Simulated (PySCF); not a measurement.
**Ag: single-point calculation**

System: Ag (Fm-3m, 1 atom in the cell).
Method: Kohn-Sham DFT of a periodic cell in Gaussian orbitals, PBEsol, DZVP-MOLOPT-SR/GTH-PBE, no spin polarisation (PySCF 2.14.0).

The structure derives from an entry of the Crystallography Open Database. Its volume is 0.98 times that of the source entry. It belongs to a series of runs on one base structure; here: volume scaled by 0.98.

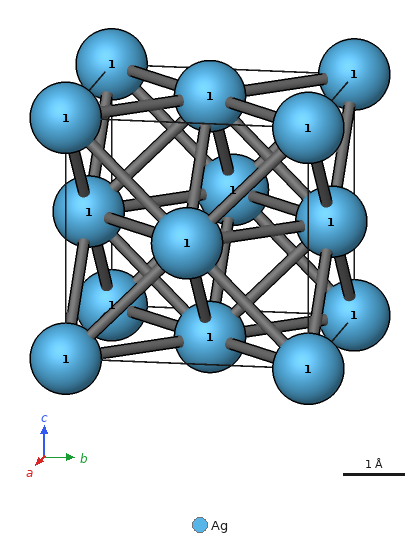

**Figure 1.** The structure as given in the input (ball-and-stick view of the cell 4 times as large as that of the calculation, set on its symmetry axes, seen slightly off an axis; atoms are numbered from 1 in the order of the input). Near neighbours in the crystal (not all of them lie inside the picture): Ag has 12 Ag at 2.87 Å.

Key numbers

```csv
quantity,value
outcome,converged
space group (tolerance 0.01 Å),Fm-3m (225)
electrons treated,11
free energy,−1005.7162 eV
total energy,−1005.7088 eV
Fermi energy,13.303 eV
gap on the k-point mesh,none (metallic)
hardware,"4 threads of Intel Xeon @ 2.90GHz (Ice Lake), 128 GiB of memory available, shared host"
wall time,28 s (CPU time 99 s)
peak memory,1.1 GiB
```

Input
```python
import json
import numpy as np
from pyscf.pbc import gto, scf, dft, df

cell = gto.Cell()
cell.basis = 'DZVP-MOLOPT-SR-GTH-q11'
cell.pseudo = 'GTH-PBE-q11'
cell.fromfile('Ag.xyz')
cell.ke_cutoff = 77  # hartree
cell.exp_to_discard = 0.02
cell.precision = 1e-08
cell.space_group_symmetry = True
cell.symmorphic = False
cell.max_memory = 5880  # MB
cell.verbose = 4
cell.build()

res = {}
kpts = cell.make_kpts([6, 6, 6], space_group_symmetry=True, time_reversal_symmetry=True)
cell.space_group_symmetry = False  # the mesh holds the operations; no search on the supercells of the integral code
mf = dft.KRKS(cell, kpts, xc='pbesol')
mf = mf.multigrid_numint()
mf = mf.smearing(sigma=0.00183747, method='fermi')  # hartree
mf.conv_tol = 1e-07
mf.max_cycle = 60

mf.kernel()
res.update(converged=bool(mf.converged), e_tot=mf.e_tot, nelec=cell.nelectron, nao=cell.nao, mesh=list(map(int, cell.mesh)), a=cell.lattice_vectors().tolist(), coords=cell.atom_coords().tolist(),
           mo_energy=[np.real(x).tolist() for x in mf.mo_energy], mo_occ=[np.real(x).tolist() for x in mf.mo_occ])
res.update(e_free=mf.e_free, e_zero=mf.e_zero)
res.update(kpts=kpts.kpts_scaled_ibz.tolist(), weights=kpts.weights_ibz.tolist())
res['parts'] = {k: float(np.real(v)) for k, v in mf.scf_summary.items() if np.isscalar(v)}
json.dump(res, open('results.json', 'w'))
if not mf.converged:
    raise SystemExit('SCF not converged')

print('levels (eV)')
for i, kp in enumerate(res['kpts'][:40]):
    print('k %7.4f %7.4f %7.4f  ' % tuple(kp), ' '.join('%.3f' % (x * 27.211386) for x in res['mo_energy'][i][:11]))

mf = mf.to_khf()  # unfold to the whole mesh
kpts = mf.kpts
# Mulliken populations
dm, s = np.asarray(mf.make_rdm1()), np.asarray(mf.get_ovlp())
sites = cell.aoslice_by_atom()[:, 2:]
tot = np.einsum('kij,kji->i', dm, s).real / len(kpts)
res['mulliken'] = [cell.atom_charge(i) - tot[a0:a1].sum() for i, (a0, a1) in enumerate(sites)]
print('Mulliken charges', np.round(res['mulliken'], 5))
res['done'] = True
json.dump(res, open('results.json', 'w'))
```

File Ag.xyz
```
1
Lattice="0.0000000000 2.0290398554 2.0290398554 2.0290398554 0.0000000000 2.0290398554 2.0290398554 2.0290398554 0.0000000000" Properties=species:S:1:pos:R:3 pbc="T T T"
Ag     0.0000000000      0.0000000000      0.0000000000
```

Launched with:
```bash
OMP_NUM_THREADS=4 python -u run.py > log
```

The program's output
```
UserWarning: Electron number 11 and spin 0 are not consistent in cell

  warnings.warn('Electron number %d and spin %d are not consistent '
Discarded 0 diffused primitive functions, 0 contracted functions
time reversal: False
k-points in IBZ                         weights
  0:  0.000000,  0.000000,  0.000000    1/216
  1:  0.500000,  0.500000,  0.000000    3/216
  2:  0.500000,  0.500000,  0.500000    4/216
  3:  0.666667,  0.666667,  0.000000    6/216
  4:  0.666667,  0.666667,  0.333333    12/216
  5:  0.666667,  0.666667,  0.666667    8/216
  6:  0.833333,  0.500000,  0.333333    12/216
  7:  0.833333,  0.500000,  0.500000    24/216
  8:  0.833333,  0.666667,  0.333333    24/216
  9:  0.833333,  0.666667,  0.500000    24/216
 10:  0.833333,  0.833333,  0.000000    6/216
 11:  0.833333,  0.833333,  0.166667    24/216
 12:  0.833333,  0.833333,  0.333333    24/216
 13:  0.833333,  0.833333,  0.500000    24/216
 14:  0.833333,  0.833333,  0.666667    12/216
 15:  0.833333,  0.833333,  0.833333    8/216

******** <class 'pyscf.pbc.scf.smearing.SmearingKsymAdaptedKRKS'> ********
method = SmearingKsymAdaptedKRKS
initial guess = minao
damping factor = 0
level_shift factor = 0
DIIS = <class 'pyscf.scf.diis.CDIIS'>
diis_start_cycle = 1
diis_space = 8
diis_damp = 0
SCF conv_tol = 1e-07
SCF conv_tol_grad = None
SCF max_cycles = 60
direct_scf = True
direct_scf_tol = 1e-13

******** PBC SCF flags ********
N kpts (BZ) = 216
N kpts (IBZ) = 16
Exchange divergence treatment (exxdiv) = ewald
    madelung (= occupied orbital energy shift) = 0.099645016762297
    Total energy shift due to Ewald probe charge = -1/2 * Nelec*madelung = -0.548047592193
DF object = <pyscf.pbc.df.fft.FFTDF object>
XC functionals = pbesol
small_rho_cutoff = 0
Uniform grid, mesh = [23 23 23]
Set gradient conv threshold to 0.000316228
nelec by numeric integration = 11.000000000000156
init E= -36.9700892196445
    sigma = 0.00183747  Optimized mu = 0.518728256202  entropy = 0.14947048435
nelec by numeric integration = 10.999999999999998
    Total E(T) = -36.9304533491835  Free energy = -36.9307279967143  E0 = -36.9305906729489
cycle= 1 E= -36.9304533491835  delta_E= 0.0396  |g|= 0.855  |ddm|= 10.1
    sigma = 0.00183747  Optimized mu = 0.465075952801  entropy = 0.114405626018
nelec by numeric integration = 11.000000000000007
    Total E(T) = -36.9155557768804  Free energy = -36.9157659937861  E0 = -36.9156608853332
cycle= 2 E= -36.9155557768804  delta_E= 0.0149  |g|= 1.09  |ddm|=   22
    sigma = 0.00183747  Optimized mu = 0.489214787647  entropy = 0.148482625978
nelec by numeric integration = 11.000000000000007
    Total E(T) = -36.959113453461  Free energy = -36.9593862858317  E0 = -36.9592498696464
cycle= 3 E= -36.959113453461  delta_E= -0.0436  |g|= 0.00645  |ddm|= 12.8
    sigma = 0.00183747  Optimized mu = 0.488914562387  entropy = 0.148444150543
nelec by numeric integration = 11.000000000000007
    Total E(T) = -36.9591154917239  Free energy = -36.9593882533972  E0 = -36.9592518725605
cycle= 4 E= -36.9591154917239  delta_E= -2.04e-06  |g|= 0.000979  |ddm|= 0.0574
    sigma = 0.00183747  Optimized mu = 0.488874161574  entropy = 0.148446341158
nelec by numeric integration = 11.0
    Total E(T) = -36.9591155236792  Free energy = -36.9593882893777  E0 = -36.9592519065284
cycle= 5 E= -36.9591155236792  delta_E= -3.2e-08  |g|= 9.33e-06  |ddm|= 0.0115
    sigma = 0.00183747  Optimized mu = 0.488873599216  entropy = 0.148446394684
nelec by numeric integration = 11.000000000000002
    Total E(T) = -36.9591155235787  Free energy = -36.9593882893756  E0 = -36.9592519064771
Extra cycle  E= -36.9591155235787  delta_E= 1e-10  |g|= 1.24e-05  |ddm|= 0.000243
converged SCF energy = -36.9591155235787
levels (eV)
k  0.0000  0.0000  0.0000   5.478 8.591 8.591 8.591 9.670 9.670 33.953 35.920 35.920 35.920 43.316
k  0.5000  0.5000  0.0000   6.865 7.025 10.471 10.731 10.731 15.001 20.411 24.515 24.515 31.531 32.574
k  0.5000  0.5000  0.5000   6.914 8.563 8.563 10.509 10.509 12.937 17.230 32.469 32.469 34.066 39.700
k  0.6667  0.6667  0.0000   7.258 7.382 10.062 10.062 10.262 11.182 26.131 26.532 26.532 31.535 33.687
k  0.6667  0.6667  0.3333   7.578 8.169 8.817 9.620 10.218 16.680 19.401 21.196 28.245 34.438 46.469
k  0.6667  0.6667  0.6667   7.025 8.704 8.704 10.013 10.113 10.113 21.681 33.521 33.521 34.739 40.683
k  0.8333  0.5000  0.3333   7.398 7.595 9.210 9.927 10.732 17.481 20.557 21.646 22.482 36.883 38.331
k  0.8333  0.5000  0.5000   7.201 7.463 9.706 9.971 10.610 14.755 21.499 22.817 25.995 32.594 37.094
k  0.8333  0.6667  0.3333   7.877 7.937 8.611 9.537 10.471 17.185 17.980 24.025 24.589 36.532 44.319
k  0.8333  0.6667  0.5000   7.822 7.885 8.570 9.868 10.050 13.277 23.298 23.339 26.912 37.251 37.497
k  0.8333  0.8333  0.0000   6.542 8.161 9.018 9.018 9.321 9.861 31.426 31.426 32.178 36.431 40.653
k  0.8333  0.8333  0.1667   7.413 8.156 8.778 9.189 10.242 10.609 24.335 29.452 30.837 32.877 38.840
k  0.8333  0.8333  0.3333   7.328 8.312 8.993 9.257 10.538 14.040 18.315 27.668 29.534 32.462 43.834
k  0.8333  0.8333  0.5000   7.485 8.401 8.975 9.189 10.009 12.941 20.187 26.341 32.275 33.424 42.686
k  0.8333  0.8333  0.6667   7.323 8.189 8.837 9.142 9.288 10.530 26.656 26.915 37.183 37.205 38.360
k  0.8333  0.8333  0.8333   6.266 8.476 8.774 8.774 9.642 9.642 28.619 35.205 35.205 36.044 43.629
Mulliken charges [0.]
```
